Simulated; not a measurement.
System: GeS₂, space group P4_2/nmc (No. 137).

Structure:
```
CELL_PARAMETERS angstrom
3.48735 0.00000 0.00000
0.00000 3.48735 0.00000
0.00000 0.00000 11.38043
ATOMIC_POSITIONS crystal
Ge 0.50000 0.50000 0.00000
Ge 0.00000 0.00000 0.50000
S 0.50000 0.00000 0.12346
S 0.50000 0.00000 0.62346
S 0.00000 0.50000 0.37654
S 0.00000 0.50000 0.87654
```

How it was computed, with an electronic-structure code: Born effective charges by linear response at the zone centre, in units of the proton charge, Cartesian axes of the given cell; plane-wave DFT, no spin polarisation. Level: PBE.

k mesh 8×8×2; occupations fixed; potentials built-in PAW; wave cutoff 420 eV; density cutoff 1680 eV; program settings xc grid level 2, xc grid task field_response.

Predict the mean Born effective charge of each atom. The cases: Ge 1; Ge 2; S 1; S 2; S 3; S 4.

Ge 1 and Ge 2 share the largest size, 2.77 e, and the charges add up to 0.00 e. Ge 1 and Ge 2 are equally anisotropic; for Ge 1: its diagonal components run from 1.37 to 3.48 e. The Born charge xx, in e, is 3.478 for Ge 1, 3.478 for Ge 2, −0.816 for S 1, −2.662 for S 2, −0.816 for S 3 and −2.662 for S 4. The Born charge zz, in e, is 1.368 for Ge 1, 1.368 for Ge 2, −0.684 for S 1, −0.684 for S 2, −0.684 for S 3 and −0.684 for S 4.

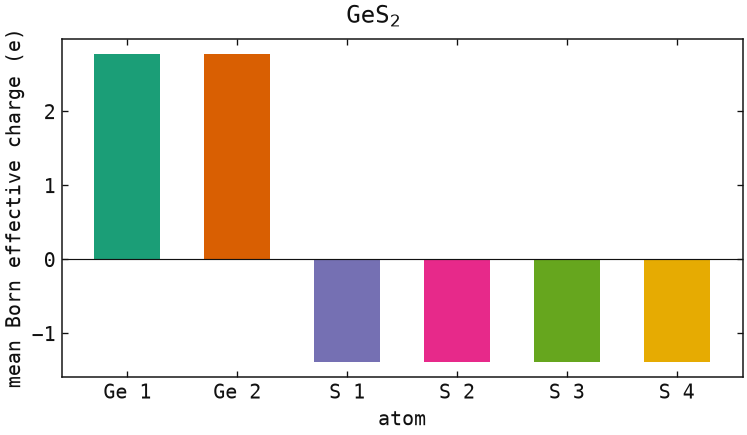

Timing: a run of the calculation behind this (6 atoms in its input) took 1.8 min of wall time on one thread of Intel Xeon at 2.3 GHz, with a peak memory of 1.2 GiB. Command: `dft run input.yaml --threads 1 --pin off --max-ram 3584MiB --backend cpu --events-out ev --progress --plain --runs-dir out`. The host was shared with other jobs. The program was a development build.
